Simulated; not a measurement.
Geometry relaxation of WSi6 (part 3 of 3)

The same run, continued: WSi6 (slab, 7 atoms in the cell); DFT PBEsol, scalar-relativistic, plane waves, PAW, spin-polarised; cutoff 420 eV, 8×8×1 k-mesh, Gaussian smearing of 0.05 eV, collinear spins. The structure derives from an entry of the Crystallography Open Database. The input holds or restrains some coordinates. It belongs to a series of runs on one base structure; here: W over the place (0/6, 2/6) of the surface cell, its height relaxed.

### Output, continued
```
  k-point 2 ↑: bands = ["-74.5331", "-39.0068", "-38.9221", "-38.8911", "-11.2815", "-10.1620", "-8.4292", "-7.1330", "-5.4730", "-4.5892", "-3.8775", "-3.1984", "-2.3174", "-2.2068", "-2.0348", "-1.4007", "-1.3907", "-0.8551", "-0.6989", "-0.4053", "-0.2669", "1.0795", "1.5676", "2.0474", "2.3319", "2.4264", "2.8566", "3.3780"]
  k-point 24 ↓: bands = ["-73.4659", "-37.6747", "-37.4575", "-37.3679", "-8.1451", "-7.9536", "-7.8355", "-7.6499", "-7.5319", "-6.6508", "-3.9671", "-3.6391", "-3.5546", "-3.2977", "-2.6146", "-2.0026", "-0.8452", "-0.7973", "0.2505", "0.6624", "0.9222", "1.3462", "2.1639", "2.2986", "2.3515", "2.4907", "2.7972", "3.4694"]
--- Relaxed structure (7 steps of the walk, 7 accepted, 0 SCFs on fresh bases) ---
  F+E_penalty+E_count = -13976.14352005 eV   max|allowed force component| = 3.905e-3 eV/Å
  atoms:
    - { symbol: Si, position: [0.0, 0.5, 0.32956900840000003] }
    - { symbol: Si, position: [0.0, 0.0, 0.3822322752000001] }
    - { symbol: Si, position: [0.5, 0.0, 0.4348955421] }
    - { symbol: Si, position: [0.5, 0.5, 0.4872505114] }
    - { symbol: Si, position: [0.0, 0.5, 0.5400001596] }
    - { symbol: Si, position: [0.0, 0.0, 0.5916358883] }
    - { symbol: W, position: [0.0, 0.3333333333, 0.6653760710936983] }
--- Löwdin populations: 7 sites ---
  site symbol       q [e]    m [muB]
     0     Si      3.9669    -0.0459
     1     Si      3.9772     0.0089
     2     Si      3.9381    -0.0026
     3     Si      3.9440     0.0210
     4     Si      3.9561     0.1168
     5     Si      4.0814    -0.1255
     6      W     13.7611     3.3899
  spilling = 0.009873 (of n_electrons = 38.000000)
```

### File populations.tsv
```
# site	symbol	l	j	q_up	q_dn
# orbitals = lowdin
# n_electrons = 38.000000
# spilling = 0.009873
0	Si	0_3S	-	0.783443	0.786706
0	Si	1_3P	-	1.177075	1.219678
1	Si	0_3S	-	0.597427	0.597680
1	Si	1_3P	-	1.395646	1.386489
2	Si	0_3S	-	0.604462	0.603122
2	Si	1_3P	-	1.363282	1.367192
3	Si	0_3S	-	0.606248	0.606378
3	Si	1_3P	-	1.376260	1.355143
4	Si	0_3S	-	0.614669	0.589339
4	Si	1_3P	-	1.421785	1.330337
5	Si	0_3S	-	0.647601	0.653039
5	Si	1_3P	-	1.330324	1.450413
6	W	0_5S	-	0.989745	0.989796
6	W	0_6S	-	0.635568	0.366257
6	W	1_5P	-	2.990575	2.990783
6	W	2_5D	-	3.959592	0.838772
```

### Trajectory as extended XYZ (Å, eV, eV/Å), 7 frames, from step=1 to step=7
```
7
Lattice="3.8417 0.0000 0.0000 0.0000 3.8417 0.0000 0.0000 0.0000 25.7913" Properties=species:S:1:pos:R:3:forces:R:3 step=1 energy=-13975.41670
Si    0.0000    1.9209    8.5000    0.0000   0.0057   0.0664
Si    0.0000    0.0000    9.8583    0.0000   0.0009  -0.0282
Si    1.9209    0.0000   11.2165    0.0000  -0.0052  -0.0441
Si    1.9209    1.9209   12.5668    0.0000   0.0831  -0.1335
Si    0.0000    1.9209   13.9273    0.0000  -0.0460   0.2788
Si    0.0000    0.0000   15.2590    0.0000   0.5299   1.9368
W     0.0000    1.2806   17.6790    0.0000  -0.5685  -2.0764
7
Lattice="3.8417 0.0000 0.0000 0.0000 3.8417 0.0000 0.0000 0.0000 25.7913" Properties=species:S:1:pos:R:3:forces:R:3 step=2 energy=-13975.80028
Si    0.0000    1.9209    8.5000    0.0000   0.0073   0.0478
Si    0.0000    0.0000    9.8583    0.0000   0.0010  -0.0082
Si    1.9209    0.0000   11.2165    0.0000  -0.0083  -0.0475
Si    1.9209    1.9209   12.5668    0.0000   0.0872  -0.1188
Si    0.0000    1.9209   13.9273    0.0000  -0.0123   0.2075
Si    0.0000    0.0000   15.2590    0.0000   0.2938   1.7127
W     0.0000    1.2806   17.4840    0.0000  -0.3674  -1.7919
7
Lattice="3.8417 0.0000 0.0000 0.0000 3.8417 0.0000 0.0000 0.0000 25.7913" Properties=species:S:1:pos:R:3:forces:R:3 step=3 energy=-13976.07919
Si    0.0000    1.9209    8.5000    0.0000   0.0134   0.0383
Si    0.0000    0.0000    9.8583    0.0000  -0.0113   0.0037
Si    1.9209    0.0000   11.2165    0.0000   0.0016  -0.0524
Si    1.9209    1.9209   12.5668    0.0000   0.0768  -0.0966
Si    0.0000    1.9209   13.9273    0.0000   0.0376   0.1310
Si    0.0000    0.0000   15.2590    0.0000  -0.3454   0.9278
W     0.0000    1.2806   17.2890    0.0000   0.2267  -0.9531
7
Lattice="3.8417 0.0000 0.0000 0.0000 3.8417 0.0000 0.0000 0.0000 25.7913" Properties=species:S:1:pos:R:3:forces:R:3 step=4 energy=-13976.12464
Si    0.0000    1.9209    8.5000    0.0000   0.0209   0.0474
Si    0.0000    0.0000    9.8583    0.0000  -0.0310  -0.0048
Si    1.9209    0.0000   11.2165    0.0000   0.0235  -0.0592
Si    1.9209    1.9209   12.5668    0.0000   0.0510  -0.0502
Si    0.0000    1.9209   13.9273    0.0000   0.1009   0.0512
Si    0.0000    0.0000   15.2590    0.0000  -1.6385  -0.5620
W     0.0000    1.2806   17.0940    0.0000   1.4733   0.5779
7
Lattice="3.8417 0.0000 0.0000 0.0000 3.8417 0.0000 0.0000 0.0000 25.7913" Properties=species:S:1:pos:R:3:forces:R:3 step=5 energy=-13976.14342
Si    0.0000    1.9209    8.5000    0.0000   0.0197   0.0421
Si    0.0000    0.0000    9.8583    0.0000  -0.0244   0.0016
Si    1.9209    0.0000   11.2165    0.0000   0.0142  -0.0584
Si    1.9209    1.9209   12.5668    0.0000   0.0634  -0.0673
Si    0.0000    1.9209   13.9273    0.0000   0.0776   0.0729
Si    0.0000    0.0000   15.2590    0.0000  -1.1471  -0.0278
W     0.0000    1.2806   17.1556    0.0000   0.9966   0.0376
7
Lattice="3.8417 0.0000 0.0000 0.0000 3.8417 0.0000 0.0000 0.0000 25.7913" Properties=species:S:1:pos:R:3:forces:R:3 step=6 energy=-13976.14343
Si    0.0000    1.9209    8.5000    0.0000   0.0198   0.0419
Si    0.0000    0.0000    9.8583    0.0000  -0.0246   0.0017
Si    1.9209    0.0000   11.2165    0.0000   0.0141  -0.0584
Si    1.9209    1.9209   12.5668    0.0000   0.0635  -0.0671
Si    0.0000    1.9209   13.9273    0.0000   0.0779   0.0731
Si    0.0000    0.0000   15.2590    0.0000  -1.1491  -0.0313
W     0.0000    1.2806   17.1556    0.0000   0.9984   0.0401
7
Lattice="3.8417 0.0000 0.0000 0.0000 3.8417 0.0000 0.0000 0.0000 25.7913" Properties=species:S:1:pos:R:3:forces:R:3 step=7 energy=-13976.14352
Si    0.0000    1.9209    8.5000    0.0000   0.0196   0.0417
Si    0.0000    0.0000    9.8583    0.0000  -0.0241   0.0019
Si    1.9209    0.0000   11.2165    0.0000   0.0136  -0.0584
Si    1.9209    1.9209   12.5668    0.0000   0.0641  -0.0679
Si    0.0000    1.9209   13.9273    0.0000   0.0760   0.0754
Si    0.0000    0.0000   15.2590    0.0000  -1.1104   0.0113
W     0.0000    1.2806   17.1609    0.0000   0.9611  -0.0039
```

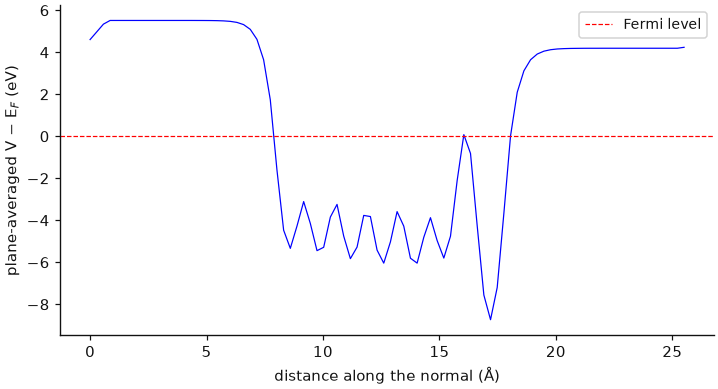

Figure 1. Plane average of the electrostatic potential energy of an electron across the cell, from the Fermi level. The vacuum level lies 4.19 eV above the Fermi level on the upper side and 5.51 eV on the lower.

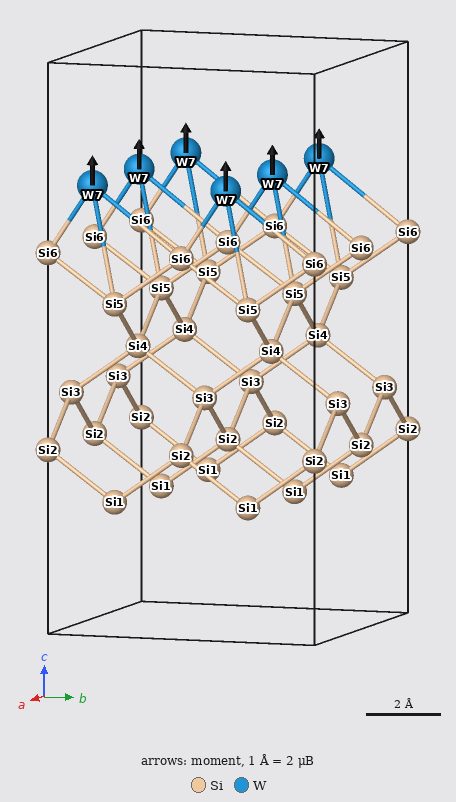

Figure 2. Magnetic moments of the sites as black arrows (ball-and-stick view of the 2 × 2 repeat of the cell, with the vacuum cut short, seen slightly off an axis; atoms are numbered from 1 in the order of the input); small moments hardly show. The run is collinear, so the axis drawn is arbitrary. Site moments: W7 (1.66 μB). They are counted near the atoms and needn't add up to the moment of the cell.

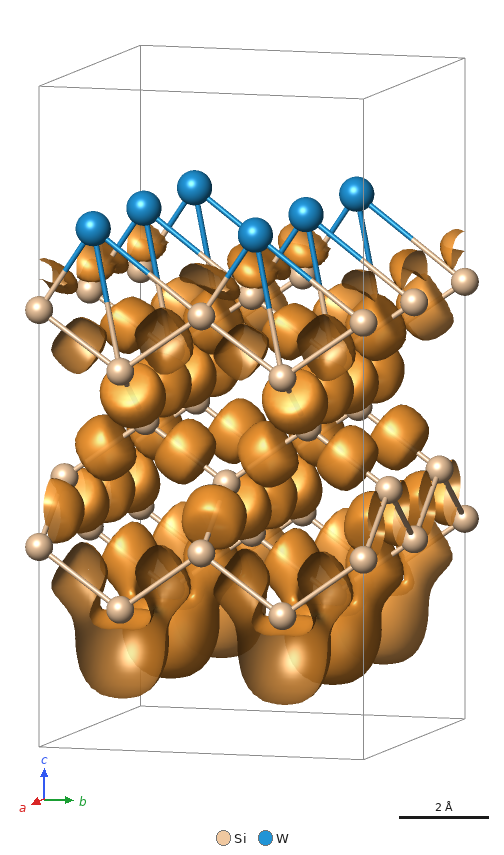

Figure 3. Isosurface of the electron localisation function at 0.75 (orange), seen slightly off an axis. Core shells and regions of very low density are left out. Sticks mark near contacts. Values along some short contacts: Si–W (2.29 Å): the ELF is about 0.55 at the midpoint. In a PAW calculation such maps are meaningful between the atoms, not at the nuclei.

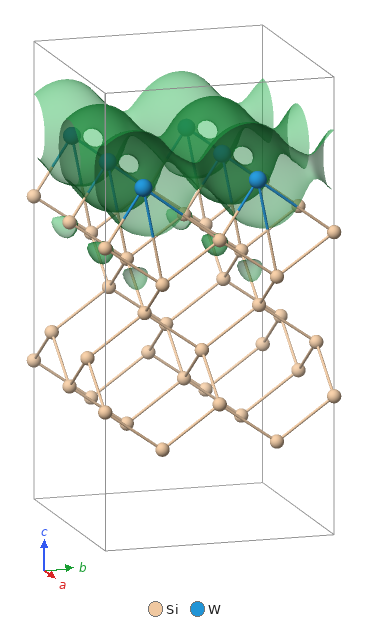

Figure 4. Isosurface of the spin density (up minus down) at +0.03 e/Å³ (green), seen slightly off an axis. Sticks mark near contacts. The largest spin moments sit on W: +1.7 μB in one cell of 7 atoms: a single local moment. The cell of the calculation (7 atoms) carries 3.4 μB net.

The run was set up as follows.

### The input
```yaml
crystal:
  lattice:
    - [3.8417168285, 0.0, 0.0]
    - [0.0, 3.8417168285, 0.0]
    - [0.0, 0.0, 25.7912600521]
  atoms:
    - { symbol: Si, position: [0.0, 0.5, 0.3295690084] }
    - { symbol: Si, position: [0.0, 0.0, 0.3822322752] }
    - { symbol: Si, position: [0.5, 0.0, 0.4348955421] }
    - { symbol: Si, position: [0.5, 0.5, 0.4872505114] }
    - { symbol: Si, position: [0.0, 0.5, 0.5400001596] }
    - { symbol: Si, position: [0.0, 0.0, 0.5916358883] }
    - { symbol: W, position: [0.0, 0.3333333333, 0.6854661236], spin: 4.0 }
basis:
  ecutwfc: 420
kpoints:
  mp_grid: { grid: [8, 8, 1] }
hamiltonian:
  xc: pbesol
scf:
  occupations: { method: gaussian, width: 0.05 }
output:
  forces: true
  eigenvalues: true
  populations: true
  write_density: true
  write_potential: true
  elf: true
  volumetric_format: npy
magnetization:
  spin_polarized: true
relax:
  adjacent_minimum: "off"
  f_tol: 0.02
  max_steps: 25
  constraints: [{ sites: [0, 1, 2, 3, 4, 5] }, { site: 6, fix: xy }]
efield:
  axis: 3
  dipole_correction: true
  ramp_width: 0.04
```

Run as:
```bash
dft run input.yaml --threads 1 --pin off --max-ram 2560MiB --backend cpu --events-out ev --progress --plain --runs-dir out
```

### Summary

| quantity | value |
| --- | --- |
| outcome | converged under the restraints of the input |
| electrons treated | 38 |
| free energy | −13976.1435 eV |
| work function, top face | 4.19 eV |
| work function, bottom face | 5.51 eV |
| Fermi energy | −0.180 eV |
| gap on the k-point mesh | none (metallic) |
| net moment of the cell | 3.44 μB |
| integrated absolute moment | 3.71 μB |
| final volume | 380.65 Å³ |
| work function (upper face) | 4.19 eV |
| largest force (length of the vector) at the end, held atoms and coordinates included | 1.110 eV/Å |
| hardware | 1 thread of Intel Xeon @ 2.50GHz (Skylake/Cascade Lake), 189 GiB of memory available, shared host |
| wall time | 17 min |
| peak memory | 0.84 GiB |

Warnings of the run: the exchange-correlation potential is rough where the density is thin. Spin–orbit coupling is left out, which matters for W.
